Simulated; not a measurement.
LaN

```
CELL_PARAMETERS angstrom
4.45848 0.00000 0.00000
0.00000 4.45848 0.00000
0.00000 0.00000 3.75611
ATOMIC_POSITIONS crystal
La 0.00000 0.50000 0.73851
La 0.50000 0.00000 0.26149
N 0.00000 0.00000 0.00000
N 0.50000 0.50000 0.00000
```

Space group P4/nmm; a cell that goes back to a database of computed crystals (as listed there, or changed since), not necessarily the ambient phase; computed pressure about −2 GPa in this cell.

Level of theory: Kohn-Sham DFT of a periodic cell, HSE06, built-in PAW.

Core electrons are frozen (PAW), and the valence fields are smoothed inside the atomic spheres.

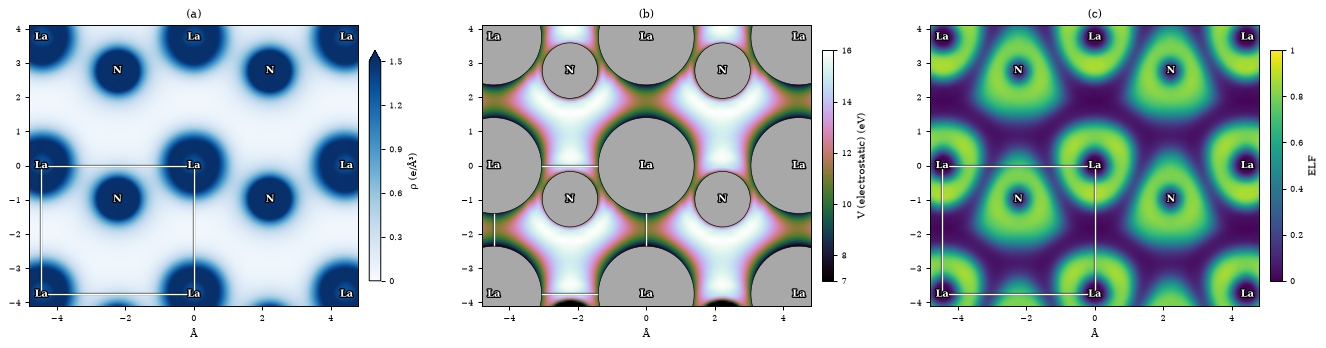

Figure 1. (a) valence electron density; (b) electrostatic potential (local pseudopotential plus Hartree) felt by an electron; (c) ELF on the (100) plane of the conventional cell. Grey discs cover the atomic cores in the potential map.

> What does the map show?

The plane passes through La and N nuclei. La–N (2.44 Å): ρ at the midpoint is about 0.48 e/Å³; the ELF peaks at about 0.80 in the valence shell of N, 0.6 Å from its nucleus, and drops to about 0.25 between the two atoms; a closed-shell, largely ionic contact. Between the atoms the lowest density in this plane is 0.05 e/Å³. The features right at La lie inside the PAW spheres, where the map follows smoothed inner orbitals and isn't to be read closely. Outside the cores the potential energy rises away from the atoms and is highest about 1.3 Å from the nearest atoms; its zero is arbitrary.

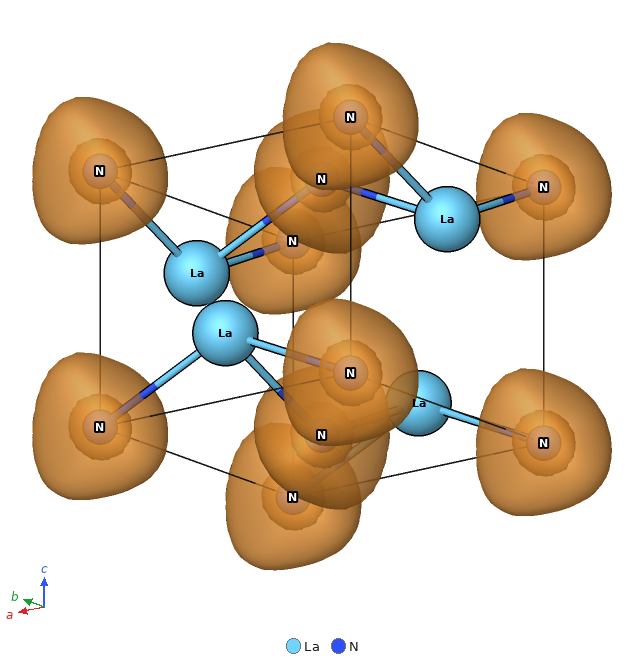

Figure 2. Isosurface of the electron localisation function at 0.7 (orange), seen at an oblique angle. Core shells and regions of very low density are left out. Sticks mark near contacts.

> Identify the bonds, lone pairs and shells in this picture.

The ELF exceeds this value in two regions wrapped around N (the valence shell of each), counted in one cell of 4 atoms. Regions shared between cells count once.

> Metal or insulator at this level of theory?

It is gapped, with a Kohn–Sham gap of 2.4 eV at the computed k-points, an upper bound to the gap of this method.

A run of the HSE06 band structure behind this (4 atoms in its input) took 81 s of wall time on one NVIDIA H100 GPU, with 2 threads of AMD EPYC 7R13 (Zen 3). The host was shared, and the program was a development build.
